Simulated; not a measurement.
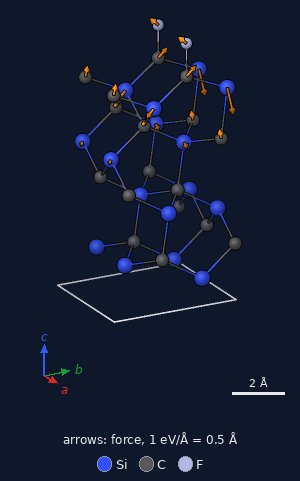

Starting geometry of a slab of composition Si$_{8}$C$_{8}$F (cut from the P6_3mc phase) with the computed forces as orange arrows. A ball-and-stick model of the 2 × 1 repeat of the cell, outlined in the plane, without the vacuum, seen slightly off an axis.

Case: F put at a top C site. The slab is the (1 0 1) face of SiC with F on it. 8 atoms are held fixed.

Computed with DFT r2SCAN, scalar-relativistic, plane waves, PAW. Settings: plane-wave cutoff 500 eV; k-point mesh 9 × 5 × 1; occupations gaussian; smearing width 0.05 eV; collinear spin; dipole correction; atoms relaxed in a fixed cell; force threshold 0.03 eV/Å; at most 70 steps.

Question: What follows when this structure is relaxed?

Answer: It isn't relaxed: the largest force vector, on a Si atom, is 2.42 eV/Å. The final displacements follow the starting forces only in part (cosine between the two patterns 0.75). The F atom moves most: 0.12 Å at 78° to the normal (+c side). By element the largest moves are F 0.12 Å, Si 0.11 Å, C 0.11 Å. The lattice vectors keep their values. Some distances before and after: C–Si 2.052 → 1.934 Å, C–Si 1.803 → 1.855 Å, C–Si 1.921 → 1.898 Å, C–Si 1.806 → 1.828 Å. Bond angles that change, for instance: Si–C–F 109.5° → 121.4°, Si–C–F 130.6° → 122.9°, C–Si–C 97.4° → 103.8°. After 4 geometry steps the energy has fallen by 0.310 eV per cell of the calculation. The largest force component goes from 2.3 to 0.0093 eV/Å. The program noted that the starting moments weren't kept.

Limits of the set-up: the periodic images lie only 3.1 Å apart, so the values are limited by the cell's size.

The r2SCAN relaxation behind this (17 atoms in its input) took 20 min (wall time) on 2 threads of Arm Neoverse V2, with a peak memory of 2.4 GiB. The command was `dft run input.yaml --threads 2 --pin off --max-ram 5120MiB --backend cpu --events-out ev --progress --plain --runs-dir out`. The host was shared, so the time is rough. The program was a development build.
